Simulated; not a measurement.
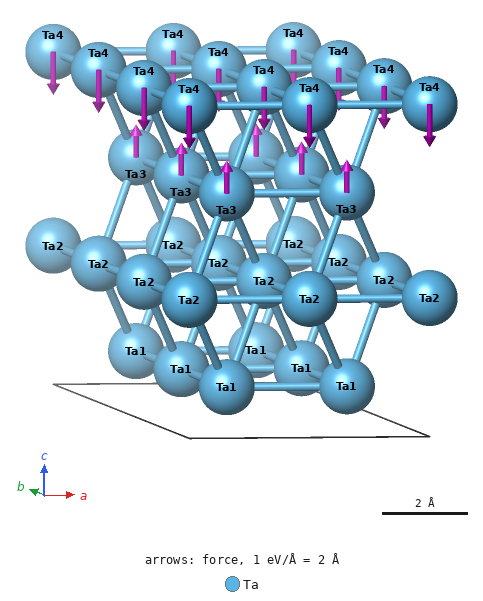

Starting geometry of a slab of composition Ta (cut from the Im-3m phase) with the computed forces as purple arrows. The picture is a ball-and-stick view of the 2 × 3 repeat of the cell, outlined in the plane, without the vacuum, seen slightly off an axis.

Case: clean slab, lower half held. The slab is the (1 1 0) face of Ta. 2 atoms are held fixed.

Method: DFT PBEsol, scalar-relativistic, plane waves, PAW.

The input:
```yaml
crystal:
  lattice:
    - [2.8410132459, 0.0, 0.0]
    - [-0.9470044153, 2.6785329755, 0.0]
    - [0.0, 0.0, 23.9590328048]
  atoms:
    - { symbol: Ta, position: [0.5, 0.5, 0.354772251] }
    - { symbol: Ta, position: [0.0, 0.0, 0.4515907503] }
    - { symbol: Ta, position: [0.5, 0.5, 0.5484092497] }
    - { symbol: Ta, position: [0.0, 0.0, 0.645227749] }
basis:
  ecutwfc: 420
kpoints:
  mp_grid: { grid: [11, 11, 1] }
hamiltonian:
  xc: pbesol
scf:
  occupations: { method: gaussian, width: 0.1 }
output:
  forces: true
  eigenvalues: true
  write_density: true
  write_potential: true
  elf: true
  volumetric_format: npy
relax:
  adjacent_minimum: "off"
  f_tol: 0.03
  max_steps: 70
  constraints: [{ sites: [0, 1] }]
efield:
  axis: 3
  dipole_correction: true
  ramp_width: 0.04
```

Run as
```bash
dft run input.yaml --threads 2 --pin off --max-ram 5120MiB --backend cpu --events-out ev --progress --plain --runs-dir out
```

Question: Is this structure relaxed? If not, where do the atoms go?

Answer: It isn't relaxed: the largest force vector, on Ta4, is 0.52 eV/Å. The final displacements follow the starting forces only in part (cosine between the two patterns 0.75). After 3 accepted moves (4 points after the start) the energy has fallen by 29.0 meV per cell of the calculation. The largest force component left free by the constraints goes from 0.52 to 0.00069 eV/Å. The line search rejected the trial step at point 1 of the run, counted from 0. Ta4 moves most: 0.11 Å along the normal (−c). The lattice vectors keep their values. Some distances before and after: Ta3–Ta4 2.841 → 2.759 Å, Ta3–Ta4 (another image) 3.281 → 3.210 Å, Ta2–Ta3 2.841 → 2.834 Å, Ta2–Ta3 (another image) 3.281 → 3.275 Å. Bond angles that change, for instance: Ta3–Ta4–Ta3 70.5° → 73.0°. Cost: 42 s on 2 threads of Intel(R) Xeon(R) Platinum 8488C (Sapphire Rapids) (shared host), peak memory 0.53 GiB.
